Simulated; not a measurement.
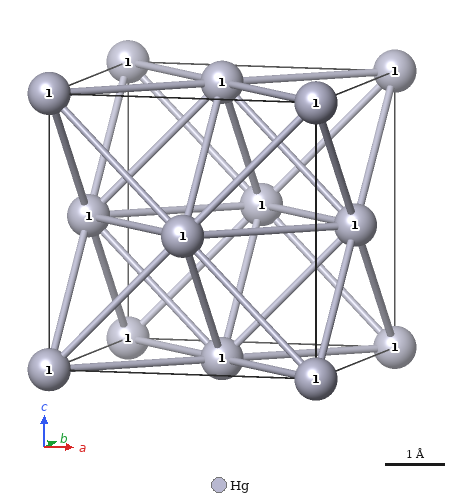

The starting point is a symmetric starting cell of Hg. The picture is a ball-and-stick view of the conventional cell (4 times the calculation's cell), seen slightly off an axis. Lengths and directions refer to the drawn axes.

Theory: DFT LDA, scalar-relativistic, plane waves, PAW. (plane-wave cutoff 420 eV; k-point mesh 12 × 12 × 12; occupations gaussian; smearing width 0.05 eV; no spin polarisation)

The variant: All lengths are scaled by +4.6 % (volume +14.5 %), the atoms keeping their fractional coordinates. No relaxation follows. The starting cell wasn't computed here and needn't be at equilibrium, so pressure and forces aren't due to the change alone.

What does the calculation give for the changed structure?

Answer. Among the bonded contacts that change: Hg–Hg 3.383 → 3.539 Å. The space group stays Fm-3m (No. 225). The pressure is −4.2 GPa (not all of it need come from the change, since the unchanged cell can be under pressure at this level too). All forces vanish by symmetry.

The changed structure in the same view:

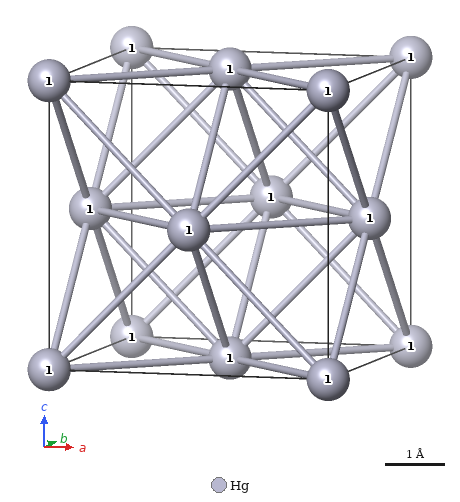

Time and hardware: the LDA single point behind this took 1.4 s of wall time on one thread (processor not recorded). The program was a development build.
